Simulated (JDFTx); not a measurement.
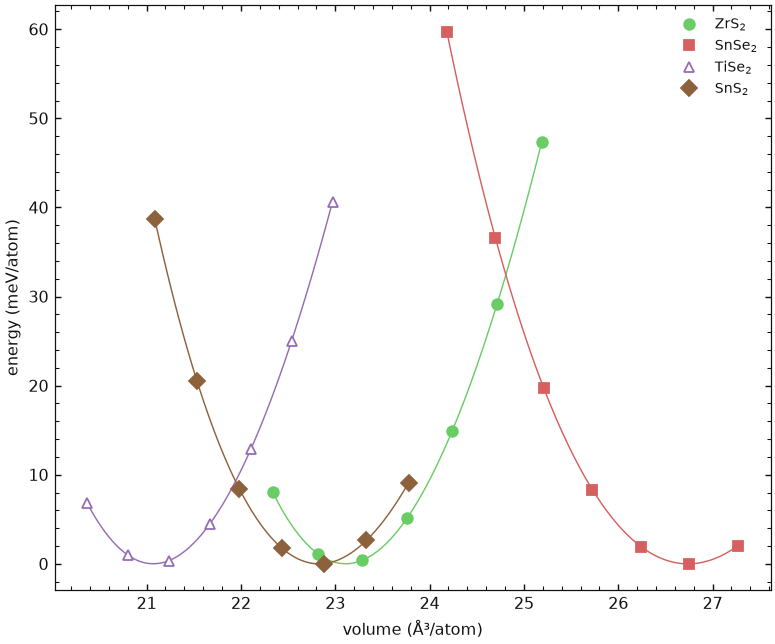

The plot gives the computed energy against volume, with one curve for each compound, for SnS₂, SnSe₂, TiSe₂ and ZrS₂ (all in space group P-3m1 (No. 164)).

Calculation (JDFTx 1.7.0 (patched build)): plane-wave DFT, no spin polarisation; energies at scaled volumes of the given cell, shape and fractions fixed, counted from the fit's minimum, third-order Birch-Murnaghan fit. Level: PBEsol.

occupations Fermi–Dirac; smearing width 0.05 eV; potentials PseudoDojo SR PBEsol 0.4.1 standard.

Settings that differ: ZrS2: density cutoff 7180 eV, wave cutoff 898 eV, k mesh 8×8×5; SnSe2: density cutoff 9360 eV, wave cutoff 1170 eV, k mesh 8×8×5; TiSe2: density cutoff 9360 eV, wave cutoff 1170 eV, k mesh 9×9×5; SnS2: density cutoff 7840 eV, wave cutoff 980 eV, k mesh 8×8×5.

**Order the curves by fitted equilibrium volume, smallest first.**

TiSe₂ 21.071, SnS₂ 22.829, ZrS₂ 23.110, SnSe₂ 26.739 Å³/atom.

**Order the curves by fitted bulk modulus, smallest first.**

SnSe₂ 64.6, SnS₂ 80.1, TiSe₂ 88.2, ZrS₂ 93.9 GPa.

Note: the atomic fractions, and in a volume scan the shape, are frozen while scaling, which makes layered, chain and framework solids too stiff.

The computed values:

ZrS₂:
| volume (Å³/atom) | energy (meV/atom) |
| --- | --- |
| 22.34 | 8.03 |
| 22.81 | 1.15 |
| 23.29 | 0.39 |
| 23.76 | 5.16 |
| 24.24 | 14.89 |
| 24.71 | 29.11 |
| 25.19 | 47.35 |

SnSe₂:
| volume (Å³/atom) | energy (meV/atom) |
| --- | --- |
| 24.18 | 59.73 |
| 24.70 | 36.60 |
| 25.21 | 19.68 |
| 25.73 | 8.33 |
| 26.24 | 1.94 |
| 26.76 | 0.00 |
| 27.27 | 2.05 |

TiSe₂:
| volume (Å³/atom) | energy (meV/atom) |
| --- | --- |
| 20.37 | 6.79 |
| 20.80 | 0.95 |
| 21.24 | 0.36 |
| 21.67 | 4.49 |
| 22.10 | 12.85 |
| 22.54 | 25.04 |
| 22.97 | 40.66 |

SnS₂:
| volume (Å³/atom) | energy (meV/atom) |
| --- | --- |
| 21.09 | 38.71 |
| 21.53 | 20.51 |
| 21.98 | 8.42 |
| 22.43 | 1.78 |
| 22.88 | 0.03 |
| 23.33 | 2.63 |
| 23.78 | 9.11 |
